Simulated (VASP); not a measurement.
Run report: SnTe, core levels calculation (part 2 of 3)

The same run, continued: SnTe (Fm-3m, 16 atoms in the cell); Kohn-Sham DFT of a periodic cell, PBEsol, VASP PAW PBE potentials, recommended, no spin polarisation (VASP 6.6.1); cutoff 520 eV, 4×4×4 k-mesh, methfessel-paxton of 0.1 eV. The structure derives from an entry of the Crystallography Open Database.

Geometry of the input (Å; fractional positions):
```
0.0000  6.3017  6.3017
6.3017  0.0000  6.3017
6.3017  6.3017  0.0000
Sn 0.0000  0.0000  0.0000
Sn -0.0000  0.0000  0.5000
Sn -0.0000  0.5000  0.0000
Sn -0.0000  0.5000  0.5000
Sn 0.5000  -0.0000  0.0000
Sn 0.5000  0.0000  0.5000
Sn 0.5000  0.5000  0.0000
Sn 0.5000  0.5000  0.5000
Te 0.2500  0.2500  0.2500
Te 0.2500  0.2500  0.7500
Te 0.2500  0.7500  0.2500
Te 0.2500  0.7500  0.7500
Te 0.7500  0.2500  0.2500
Te 0.7500  0.2500  0.7500
Te 0.7500  0.7500  0.2500
Te 0.7500  0.7500  0.7500
```

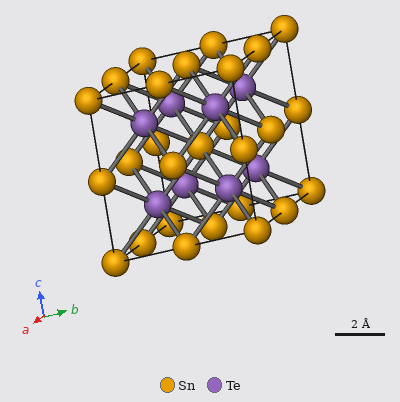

The structure (ball-and-stick view of the cell of the calculation, seen slightly off an axis).

### Parts of OUTCAR, continued
```
 the core state eigenenergies are
   1-  1s -29068.1074  2s  -4436.0119  2p  -3988.6424  3s   -878.1594  3p   -731.9513
       3d   -509.9057  4s   -137.4505  4p    -91.6818
   2-  1s -28996.5299  2s  -4367.9994  2p  -3919.6252  3s   -834.1836  3p   -687.7318
       3d   -462.4490  4s   -123.0271  4p    -78.7989
   3-  1s -28996.5299  2s  -4367.9994  2p  -3919.6252  3s   -834.1836  3p   -687.7318
       3d   -462.4490  4s   -123.0271  4p    -78.7989
   4-  1s -28996.5299  2s  -4367.9994  2p  -3919.6252  3s   -834.1836  3p   -687.7318
       3d   -462.4490  4s   -123.0271  4p    -78.7989
   5-  1s -28996.5299  2s  -4367.9994  2p  -3919.6252  3s   -834.1836  3p   -687.7318
       3d   -462.4490  4s   -123.0271  4p    -78.7989
   6-  1s -28996.5299  2s  -4367.9994  2p  -3919.6252  3s   -834.1836  3p   -687.7318
       3d   -462.4490  4s   -123.0271  4p    -78.7989
   7-  1s -28996.5299  2s  -4367.9994  2p  -3919.6252  3s   -834.1836  3p   -687.7318
       3d   -462.4490  4s   -123.0271  4p    -78.7989
   8-  1s -28996.4235  2s  -4367.8969  2p  -3919.5221  3s   -834.0798  3p   -687.6280
       3d   -462.3457  4s   -122.9184  4p    -78.6891
   9-  1s -31609.4354  2s  -4837.0035  2p  -4340.4010  3s   -953.2124  3p   -791.8703
       3d   -548.1207  4s   -152.7083  4p   -102.7471  4d    -30.0698
  10-  1s -31609.5369  2s  -4837.1013  2p  -4340.4993  3s   -953.3071  3p   -791.9651
       3d   -548.2156  4s   -152.7978  4p   -102.8361  4d    -30.1572
  11-  1s -31609.5369  2s  -4837.1013  2p  -4340.4993  3s   -953.3071  3p   -791.9651
       3d   -548.2156  4s   -152.7978  4p   -102.8361  4d    -30.1572
  12-  1s -31609.5369  2s  -4837.1013  2p  -4340.4993  3s   -953.3071  3p   -791.9651
       3d   -548.2156  4s   -152.7978  4p   -102.8361  4d    -30.1572
  13-  1s -31609.5369  2s  -4837.1013  2p  -4340.4993  3s   -953.3071  3p   -791.9651
       3d   -548.2156  4s   -152.7978  4p   -102.8361  4d    -30.1572
  14-  1s -31609.5369  2s  -4837.1013  2p  -4340.4993  3s   -953.3071  3p   -791.9651
       3d   -548.2156  4s   -152.7978  4p   -102.8361  4d    -30.1572
  15-  1s -31609.5369  2s  -4837.1013  2p  -4340.4993  3s   -953.3071  3p   -791.9651
       3d   -548.2156  4s   -152.7978  4p   -102.8361  4d    -30.1572
  16-  1s -31609.4354  2s  -4837.0035  2p  -4340.4010  3s   -953.2124  3p   -791.8703
       3d   -548.1207  4s   -152.7083  4p   -102.7471  4d    -30.0698

 E-fermi :   7.0289     XC(G=0):  -9.6715     alpha+bet :-11.5524

 val. band max:        6.9428323944   @ k =   0.2500   0.2500   0.0000
 cond. band min:       7.0859562142   @ k =   0.5000   0.2500   0.0000
 fundamental gap:      0.1431238197
 Fermi energy:         7.0288735653

 k-point     1 :       0.0000    0.0000    0.0000
  band No.  band energies     occupation
      1     -24.8891      2.00000
      2     -24.8891      2.00000
      3     -24.8891      2.00000
      4     -24.8888      2.00000
      5     -24.8888      2.00000
      6     -14.9540      2.00000
      7     -14.9538      2.00000
      8     -14.9538      2.00000
      9     -14.9481      2.00000
     10     -14.9481      2.00000
     11     -14.9481      2.00000
     12     -14.9404      2.00000
     13     -14.9404      2.00000
     14     -14.9404      2.00000
     15     -14.9383      2.00000
     16     -14.9348      2.00000
     17     -14.9341      2.00000
     18     -14.9341      2.00000
     19     -14.9337      2.00000
     20     -14.9337      2.00000
     21     -14.9337      2.00000
     22     -14.9309      2.00000
     23     -14.9309      2.00000
     24     -14.9307      2.00000
     25     -14.9307      2.00000
     26     -14.9307      2.00000
     27     -14.9268      2.00000
     28     -14.9268      2.00000
     29     -14.9268      2.00000
     30     -14.9236      2.00000
     31     -14.9236      2.00000
     32     -14.9236      2.00000
     33     -14.9193      2.00000
     34     -14.9193      2.00000
     35     -14.9193      2.00000
     36     -14.8334      2.00000
     37     -14.8334      2.00000
     38     -14.8156      2.00000
     39     -14.8156      2.00000
     40     -14.8156      2.00000
     41      -6.0855      2.00000
     42      -4.7581      2.00000
     43      -4.7581      2.00000
     44      -4.7581      2.00000
     45      -4.6904      2.00000
     46      -4.4754      2.00000
     47      -4.4540      2.00000
     48      -4.4540      2.00000
     49      -2.6857      2.00000
     50      -1.5272      2.00000
     51      -1.5272      2.00000
     52      -1.5272      2.00000
     53      -0.1911      2.00000
     54       0.3390      2.00000
     55       0.3390      2.00000
     56       1.1555      2.00000
     57       1.1555      2.00000
     58       1.1555      2.00000
     59       1.9656      2.00000
     60       2.9406      2.00000
     61       2.9406      2.00000
     62       2.9406      2.00000
     63       3.0646      2.00000
     64       3.0646      2.00000
     65       3.0646      2.00000
     66       4.6200      2.00000
     67       4.6200      2.00000
     68       4.6200      2.00000
     69       4.9257      2.00000
     70       4.9257      2.00000
     71       5.0061      2.00000
     72       5.0061      2.00000
     73       5.0061      2.00000
     74       5.0289      2.00000
     75       5.0289      2.00000
     76       5.0289      2.00000
     77       6.3981      2.00000
     78       6.3981      2.00000
     79       6.3981      2.00000
     80       6.4314      2.00000
     81       6.7859      2.00315
     82       6.9025      2.07048
     83       6.9025      2.07048
     84       6.9025      2.07048
     85       6.9301      2.04769
     86       6.9301      2.04769
     87       6.9301      2.04769
     88       7.1765     -0.05738
     89       7.1765     -0.05738
     90       7.1765     -0.05738
     91       7.1911     -0.04404
     92       7.1911     -0.04404

 k-point     2 :       0.2500    0.0000    0.0000
  band No.  band energies     occupation
      1     -24.8891      2.00000
      2     -24.8891      2.00000
      3     -24.8891      2.00000
      4     -24.8888      2.00000
      5     -24.8888      2.00000
      6     -14.9527      2.00000
      7     -14.9527      2.00000
      8     -14.9519      2.00000
      9     -14.9487      2.00000
     10     -14.9487      2.00000
     11     -14.9465      2.00000
     12     -14.9423      2.00000
     13     -14.9396      2.00000
     14     -14.9395      2.00000
     15     -14.9395      2.00000
     16     -14.9350      2.00000
     17     -14.9350      2.00000
     18     -14.9343      2.00000
     19     -14.9333      2.00000
     20     -14.9328      2.00000
     21     -14.9328      2.00000
     22     -14.9310      2.00000
     23     -14.9310      2.00000
     24     -14.9307      2.00000
     25     -14.9303      2.00000
     26     -14.9303      2.00000
     27     -14.9277      2.00000
     28     -14.9266      2.00000
     29     -14.9266      2.00000
     30     -14.9243      2.00000
     31     -14.9243      2.00000
     32     -14.9231      2.00000
     33     -14.9204      2.00000
     34     -14.9204      2.00000
     35     -14.9200      2.00000
     36     -14.8336      2.00000
     37     -14.8336      2.00000
     38     -14.8156      2.00000
     39     -14.8156      2.00000
     40     -14.8156      2.00000
     41      -5.9536      2.00000
     42      -5.0529      2.00000
     43      -4.7243      2.00000
     44      -4.7243      2.00000
     45      -4.6827      2.00000
     46      -4.5128      2.00000
     47      -4.5106      2.00000
     48      -4.5106      2.00000
     49      -2.5085      2.00000
     50      -1.3357      2.00000
     51      -1.3357      2.00000
     52      -1.0869      2.00000
     53      -0.4608      2.00000
     54      -0.1101      2.00000
     55      -0.1101      2.00000
     56       1.2771      2.00000
     57       1.5948      2.00000
     58       1.5948      2.00000
     59       1.5966      2.00000
     60       3.1325      2.00000
     61       3.1325      2.00000
     62       3.2379      2.00000
     63       3.2600      2.00000
     64       3.4380      2.00000
     65       3.4380      2.00000
     66       3.9311      2.00000
     67       3.9311      2.00000
     68       3.9973      2.00000
     69       4.4267      2.00000
     70       4.4267      2.00000
     71       4.4842      2.00000
     72       4.6623      2.00000
     73       4.6623      2.00000
     74       4.9034      2.00000
     75       4.9034      2.00000
     76       5.0769      2.00000
     77       5.1112      2.00000
     78       5.5093      2.00000
     79       5.5093      2.00000
     80       6.2648      2.00000
     81       7.1707     -0.06215
     82       7.1707     -0.06215
     83       7.3332     -0.00015
     84       7.7186     -0.00000
     85       7.7186     -0.00000
     86       7.8068     -0.00000
     87       7.9018     -0.00000
     88       7.9018     -0.00000
     89       7.9630     -0.00000
     90       8.5609     -0.00000
     91       8.9038     -0.00000
     92       8.9038     -0.00000

 k-point     3 :       0.5000    0.0000    0.0000
  band No.  band energies     occupation
      1     -24.8891      2.00000
      2     -24.8891      2.00000
      3     -24.8891      2.00000
      4     -24.8888      2.00000
      5     -24.8888      2.00000
      6     -14.9506      2.00000
      7     -14.9506      2.00000
      8     -14.9504      2.00000
      9     -14.9504      2.00000
     10     -14.9470      2.00000
     11     -14.9470      2.00000
     12     -14.9429      2.00000
     13     -14.9429      2.00000
     14     -14.9372      2.00000
     15     -14.9372      2.00000
     16     -14.9371      2.00000
     17     -14.9371      2.00000
     18     -14.9334      2.00000
     19     -14.9334      2.00000
     20     -14.9316      2.00000
     21     -14.9316      2.00000
     22     -14.9314      2.00000
     23     -14.9314      2.00000
     24     -14.9298      2.00000
     25     -14.9296      2.00000
     26     -14.9286      2.00000
     27     -14.9286      2.00000
     28     -14.9284      2.00000
     29     -14.9284      2.00000
     30     -14.9229      2.00000
     31     -14.9229      2.00000
     32     -14.9228      2.00000
     33     -14.9228      2.00000
     34     -14.9218      2.00000
     35     -14.9216      2.00000
     36     -14.8338      2.00000
     37     -14.8338      2.00000
     38     -14.8157      2.00000
     39     -14.8157      2.00000
     40     -14.8157      2.00000
     41      -5.6327      2.00000
     42      -5.5125      2.00000
     43      -4.6435      2.00000
     44      -4.6308      2.00000
     45      -4.6308      2.00000
     46      -4.6266      2.00000
     47      -4.6266      2.00000
     48      -4.5756      2.00000
     49      -2.3329      2.00000
     50      -0.8112      2.00000
     51      -0.8112      2.00000
     52      -0.8096      2.00000
     53      -0.8096      2.00000
     54      -0.7911      2.00000
     55      -0.0142      2.00000
     56       0.1305      2.00000
     57       2.5021      2.00000
     58       2.5021      2.00000
     59       2.6124      2.00000
     60       2.6146      2.00000
     61       2.6605      2.00000
     62       2.6605      2.00000
     63       3.5889      2.00000
     64       3.5889      2.00000
     65       3.7400      2.00000
     66       3.7401      2.00000
     67       3.7401      2.00000
     68       3.7402      2.00000
     69       4.0159      2.00000
     70       4.0530      2.00000
     71       4.3280      2.00000
     72       4.3280      2.00000
     73       4.3299      2.00000
     74       4.3299      2.00000
     75       4.7249      2.00000
     76       4.7249      2.00000
     77       4.7730      2.00000
     78       4.7730      2.00000
     79       5.7392      2.00000
     80       5.7705      2.00000
     81       7.9158     -0.00000
     82       7.9158     -0.00000
     83       8.1760     -0.00000
     84       8.3586     -0.00000
     85       8.3769     -0.00000
     86       8.3769     -0.00000
     87       9.0603      0.00000
     88       9.0603      0.00000
     89       9.2534      0.00000
     90       9.3741      0.00000
     91       9.4152      0.00000
     92       9.4167      0.00000

 k-point     4 :       0.2500    0.2500    0.0000
  band No.  band energies     occupation
      1     -24.8891      2.00000
      2     -24.8891      2.00000
      3     -24.8891      2.00000
      4     -24.8888      2.00000
      5     -24.8888      2.00000
      6     -14.9534      2.00000
      7     -14.9516      2.00000
      8     -14.9511      2.00000
      9     -14.9481      2.00000
     10     -14.9481      2.00000
     11     -14.9475      2.00000
     12     -14.9405      2.00000
     13     -14.9403      2.00000
     14     -14.9403      2.00000
     15     -14.9399      2.00000
     16     -14.9363      2.00000
     17     -14.9342      2.00000
     18     -14.9340      2.00000
     19     -14.9332      2.00000
     20     -14.9326      2.00000
     21     -14.9326      2.00000
     22     -14.9313      2.00000
     23     -14.9311      2.00000
     24     -14.9307      2.00000
     25     -14.9299      2.00000
     26     -14.9299      2.00000
     27     -14.9271      2.00000
     28     -14.9266      2.00000
     29     -14.9266      2.00000
     30     -14.9243      2.00000
     31     -14.9243      2.00000
     32     -14.9242      2.00000
     33     -14.9213      2.00000
     34     -14.9213      2.00000
     35     -14.9193      2.00000
     36     -14.8337      2.00000
     37     -14.8336      2.00000
     38     -14.8157      2.00000
     39     -14.8157      2.00000
     40     -14.8156      2.00000
     41      -5.9103      2.00000
     42      -4.8832      2.00000
     43      -4.8175      2.00000
     44      -4.8175      2.00000
     45      -4.7616      2.00000
     46      -4.7522      2.00000
     47      -4.4121      2.00000
     48      -4.3997      2.00000
     49      -2.4466      2.00000
     50      -1.1888      2.00000
     51      -1.1888      2.00000
     52      -1.1877      2.00000
     53      -0.4693      2.00000
     54      -0.1846      2.00000
     55       0.0472      2.00000
     56       1.2318      2.00000
     57       1.3531      2.00000
     58       1.3531      2.00000
     59       2.3609      2.00000
     60       2.6173      2.00000
     61       2.6173      2.00000
     62       3.1932      2.00000
     63       3.1932      2.00000
     64       3.4319      2.00000
     65       3.6848      2.00000
     66       3.6848      2.00000
     67       3.7156      2.00000
     68       4.0942      2.00000
     69       4.2347      2.00000
     70       4.3137      2.00000
     71       4.3137      2.00000
     72       4.8225      2.00000
     73       4.8933      2.00000
     74       4.8933      2.00000
     75       4.8988      2.00000
     76       5.6579      2.00000
     77       5.7958      2.00000
     78       5.9343      2.00000
     79       5.9343      2.00000
     80       6.0310      2.00000
     81       6.9428      2.00786
     82       6.9428      2.00786
     83       7.3482     -0.00006
     84       7.4343     -0.00000
     85       7.4423     -0.00000
     86       7.4423     -0.00000
     87       7.4475     -0.00000
     88       7.4671     -0.00000
     89       7.9529     -0.00000
     90       8.8948     -0.00000
     91       9.0943      0.00000
     92       9.3908      0.00000

 k-point     5 :       0.5000    0.2500    0.0000
  band No.  band energies     occupation
      1     -24.8891      2.00000
      2     -24.8891      2.00000
      3     -24.8891      2.00000
      4     -24.8888      2.00000
      5     -24.8888      2.00000
      6     -14.9522      2.00000
      7     -14.9498      2.00000
      8     -14.9494      2.00000
      9     -14.9489      2.00000
     10     -14.9474      2.00000
     11     -14.9448      2.00000
     12     -14.9441      2.00000
     13     -14.9424      2.00000
     14     -14.9392      2.00000
     15     -14.9387      2.00000
     16     -14.9377      2.00000
     17     -14.9350      2.00000
     18     -14.9334      2.00000
     19     -14.9329      2.00000
     20     -14.9319      2.00000
     21     -14.9318      2.00000
     22     -14.9318      2.00000
     23     -14.9311      2.00000
     24     -14.9309      2.00000
     25     -14.9289      2.00000
     26     -14.9281      2.00000
     27     -14.9279      2.00000
     28     -14.9277      2.00000
     29     -14.9264      2.00000
     30     -14.9245      2.00000
     31     -14.9240      2.00000
     32     -14.9236      2.00000
     33     -14.9234      2.00000
     34     -14.9228      2.00000
     35     -14.9202      2.00000
     36     -14.8338      2.00000
     37     -14.8338      2.00000
     38     -14.8158      2.00000
     39     -14.8158      2.00000
     40     -14.8156      2.00000
     41      -5.6260      2.00000
     42      -5.2995      2.00000
     43      -5.0191      2.00000
     44      -4.8024      2.00000
     45      -4.7988      2.00000
     46      -4.5375      2.00000
     47      -4.4458      2.00000
     48      -4.4170      2.00000
     49      -2.3063      2.00000
     50      -0.9825      2.00000
     51      -0.8029      2.00000
     52      -0.7210      2.00000
     53      -0.6785      2.00000
     54      -0.3827      2.00000
```

The VASP run behind this (16 atoms in its input) took 96 s of wall time on 8 MPI ranks of Intel Xeon 6975P-C (Granite Rapids). The command was `mpirun -np 8 vasp_std > vasp.out`. The host was shared, so the time is rough.
